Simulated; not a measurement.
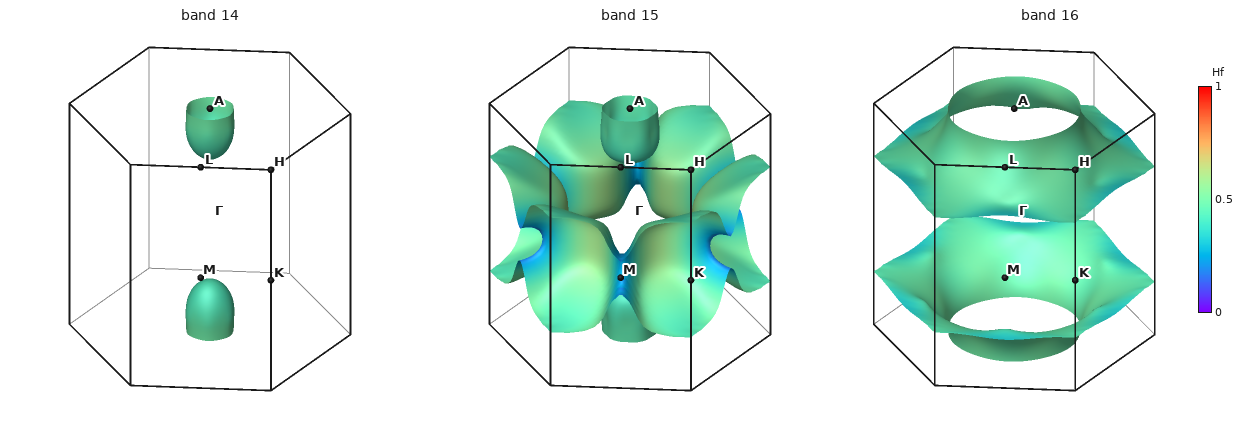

Fermi surface of HfBe2 (space group P6/mmm, No. 191), coloured by the weight of the states on Hf (Voronoi cells).

The calculation used DFT PBE, scalar-relativistic, plane waves, PAW; levels and slopes on a dense k mesh at the converged density. No spin polarisation. k mesh for the levels: 24×24×24. Cell and positions as given, without relaxation. The cell comes from a database of computed structures, not from a measurement.

How much Hf character do the sheets have, and what else?

Answer. Band 14: Be (55 %) and Hf (45 %). Band 15: Be (55 %) and Hf (45 %). Band 16: Be (54 %) and Hf (46 %).

Spin-orbit coupling is left out; with Hf it can split, shift or remove sheets.

Timing: the run behind this (3 atoms in its input) took 30 s of wall time on one thread of Arm Neoverse V2, with a peak memory of 0.55 GiB. The host was shared with other jobs. The program was a development build.
